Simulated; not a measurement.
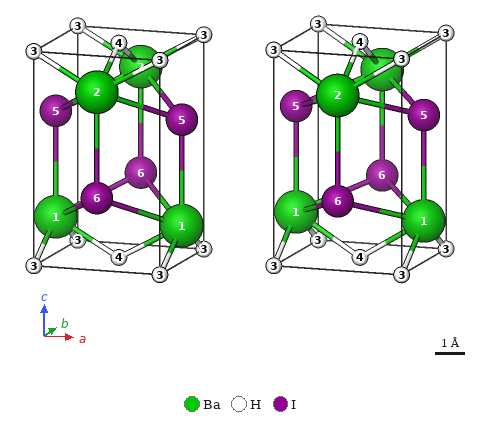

Two geometries of a crystal of BaHI (set up in P4/nmm) (coarse preliminary run), drawn at one scale. One is the start of a relaxation, the other its converged end. A ball-and-stick model of the cell of the calculation, seen slightly off an axis.

These are results of an electronic-structure code, DFT PBE, scalar-relativistic, plane waves, PAW, not measurements. (plane-wave cutoff 420 eV; k-point mesh 4 × 4 × 4; occupations gaussian; smearing width 0.1 eV; no spin polarisation; cell and atoms relaxed; force threshold 0.05 eV/Å; at most 70 steps)

Question: Which one is relaxed?

Answer: The left one is the relaxed one. After 2 accepted moves (3 points after the start) the energy has fallen by 29.5 meV per atom. The largest force component goes from 0.62 to 0.018 eV/Å. The pressure goes from −0.78 to −0.10 GPa. At 1 point the geometry stayed and the basis and grid were re-selected for the new cell (energy shift of 0.2 meV per atom at most each time). The largest moves relative to the cell, 0.16 Å, are those of Ba1 and Ba2. Ba1 goes along −c. By element the largest moves are Ba 0.16 Å, I 0.13 Å. H stays in place. The volume changes by −3.2 %, with a = b 4.828 → 4.766 Å (−1.3 %), c 7.867 → 7.813 Å (−0.7 %). Some distances before and after: Ba1–H3 2.839 → 2.726 Å, Ba1–I5 4.012 → 3.952 Å, Ba1–I6 3.564 → 3.614 Å, Ba1–I5 (another image) 3.855 → 3.860 Å. Bond angles that change, for instance: Ba1–I6–Ba1 146.6° → 137.6°, Ba1–H3–Ba1 116.5° → 121.9°, Ba1–I6–Ba2 106.7° → 111.2°. The space group stays P4/nmm (No. 129). The run took 16 s on 2 threads of Arm Neoverse V2, on a shared host, peak memory 0.49 GiB.
